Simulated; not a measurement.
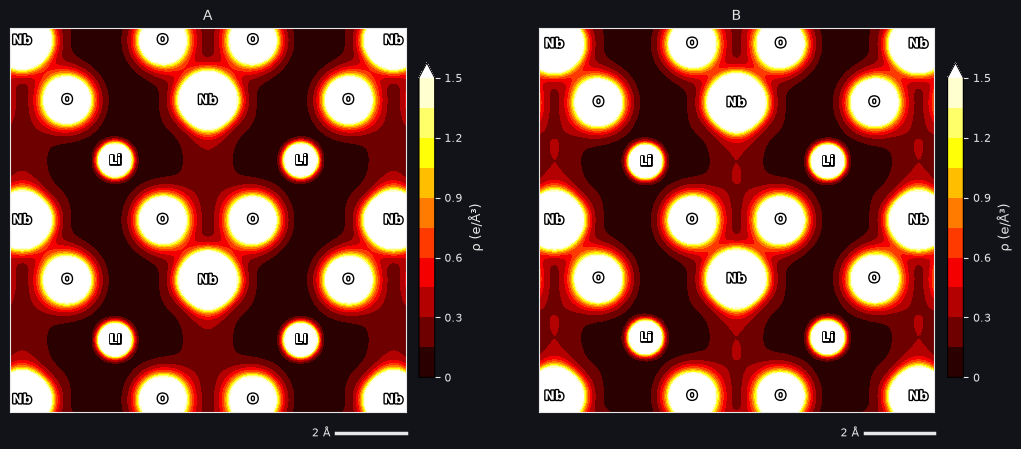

LiNbO2. The valence charge density (pseudo) of two cells that differ in size, on the (110) plane of each (indices in the axes of the calculation cell), at one length scale and on one colour scale; one has 9.7 and the other 10.2 Å³ an atom.

Space group P6₃/mmc.

These are results of Kohn-Sham DFT of a periodic cell, PBEsol, built-in PAW, not measurements.

Core electrons are frozen (PAW), and the valence fields are smoothed inside the atomic spheres.

The larger cell:

```
CELL_PARAMETERS angstrom
2.97829 0.00000 0.00000
-1.48914 2.57927 0.00000
0.00000 0.00000 10.66413
ATOMIC_POSITIONS crystal
Nb 0.66667 0.33333 0.25000
Nb 0.33333 0.66667 0.75000
O 0.66667 0.33333 0.87150
O 0.33333 0.66667 0.37150
O 0.66667 0.33333 0.62850
O 0.33333 0.66667 0.12850
Li 0.00000 0.00000 0.50000
Li 0.00000 0.00000 0.00000
```

The smaller cell: a = 2.921 Å, b = 2.921 Å, c = 10.459 Å, α = 90.00°, β = 90.00°, γ = 120.00°.

Which panel shows the smaller cell, and what does the compression change?

Answer. Panel B is the smaller cell, by 6 % in volume. From the larger cell to the smaller, Li–O goes from 2.20 to 2.16 Å, and the density at its midpoint from 0.21 to 0.23 e/Å³; Nb–O goes from 2.15 to 2.11 Å, and the density at its midpoint from 0.6 to 0.66 e/Å³; the pressure goes from −12 to −0.1 GPa; the Kohn–Sham gap goes from 1.5 eV to 1.6 eV.

Wall time of the runs with 8 atoms in the input: PBEsol single point, 1.1 s; PBEsol band structure, 3.3 s. They ran on 4 threads of Intel Xeon Platinum 8488C (Sapphire Rapids). Launch command: `dft run input.yaml --threads 4 --pin off --max-ram 11264MiB --backend cpu --events-out ev --progress --plain --runs-dir out`. This isn't a like-for-like benchmark. The hosts were shared, and the program was a development build.
